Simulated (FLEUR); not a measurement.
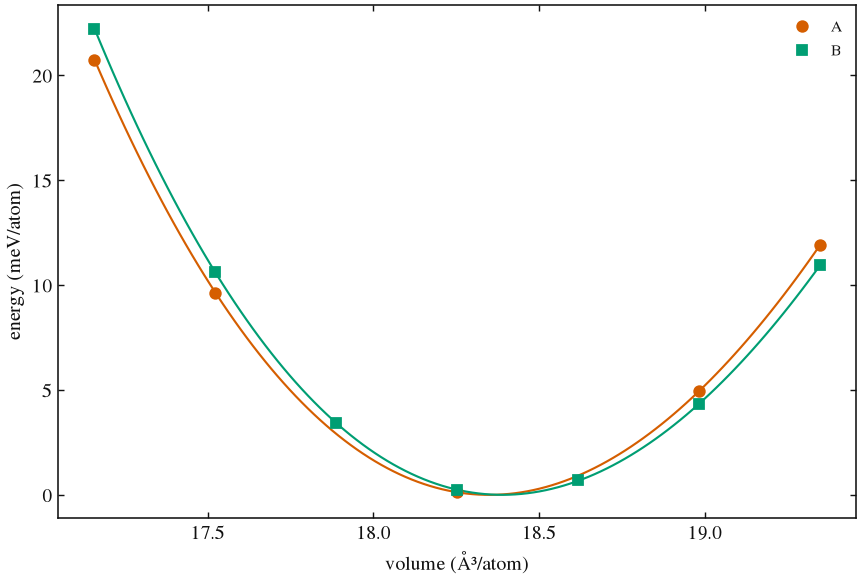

Plotted: energy against volume, with one curve for each functional, for Ge (space group Cmcm). The labels are replaced by letters. In alphabetical order the cases are: PBEsol; SCAN.

How it was computed, with FLEUR MaX-R8.1 (later development tree): all-electron LAPW DFT, no spin polarisation; energies at scaled volumes of the given cell, shape and fractions fixed, counted from the fit's minimum, third-order Birch-Murnaghan fit. All runs: no spin polarisation.

- k mesh: 10×10×6
- occupations: Fermi–Dirac
- smearing width: 0.05 eV
- potentials: all electron

**Which letter stands for which functional?**

A: SCAN; B: PBEsol.

Limits of the calculation: the atomic fractions, and in a volume scan the shape, are frozen while scaling, which makes layered, chain and framework solids too stiff.
